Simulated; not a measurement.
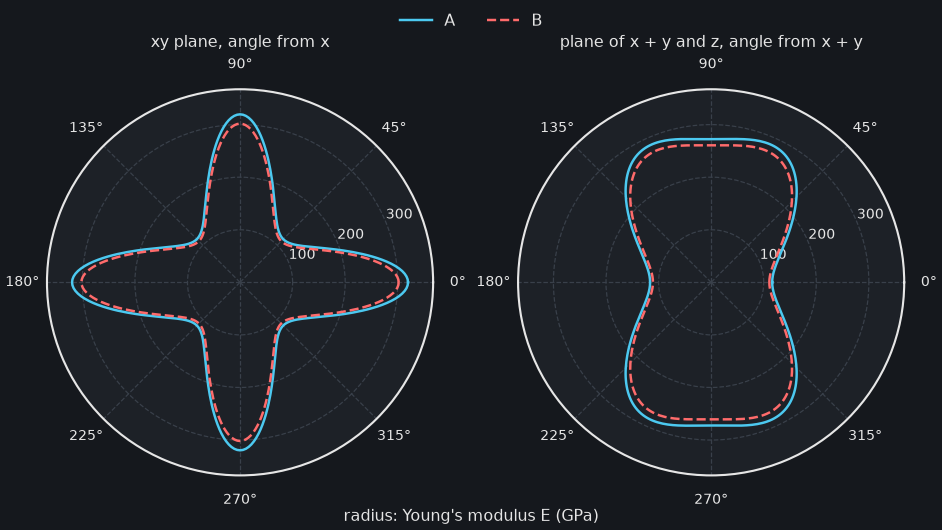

The figure compares two calculations of the directional Young's modulus. The first is for NbRh, space group P4/mmm (No. 123).

The given structure:
```yaml
crystal:
  lattice:
    - [2.82122, 0.00000, 0.00000]
    - [0.00000, 2.82122, 0.00000]
    - [0.00000, 0.00000, 3.82524]
  atoms:
    - { symbol: Nb, position: [0.00000, 0.00000, 0.00000] }
    - { symbol: Rh, position: [0.50000, 0.50000, 0.50000] }
```

Method: elastic stress-strain coefficients at zero temperature from small strains of the given cell, Voigt order xx yy zz yz xz xy, Cartesian axes of the cell vectors; plane waves with PAW datasets, Γ-centred k mesh. Level: PBEsol, no spin polarisation.

wave cutoff 420 eV; k mesh 14×14×12; occupations Fermi–Dirac; smearing width 0.15 eV; ions relaxed; strain amplitude 0.005.

In the second, the cell is compressed by 1.5 % in volume, to 14.99 Å³/atom, with its shape relaxed.

Which of A and B is the second calculation, and what did the change do?

Answer. A. The bulk modulus rises from 250.0 to 267.3 GPa (+6.9 %), the shear modulus rises from 88.3 to 93.2 GPa (+5.5 %), the least Young's modulus over all directions rises from 110.7 to 116.1 GPa (+4.9 %) and the largest rises from 319.4 to 340.1 GPa (+6.5 %). The shift of the bulk modulus amounts to a pressure derivative K′ = −d ln K/d ln V of 4.31.

For both, limits of the calculation: metal sensitive to the k mesh.

Cost: two timed runs behind this (PBEsol elastic-constant; inputs of 2 atoms) took 3.7 min of wall time each, on one thread of Arm Neoverse V1. Launch command: `dft run input.yaml --threads 1 --pin off --max-ram 3072MiB --backend cpu --events-out ev --progress --plain --runs-dir out`. The hosts were shared with other jobs. The program was a development build.
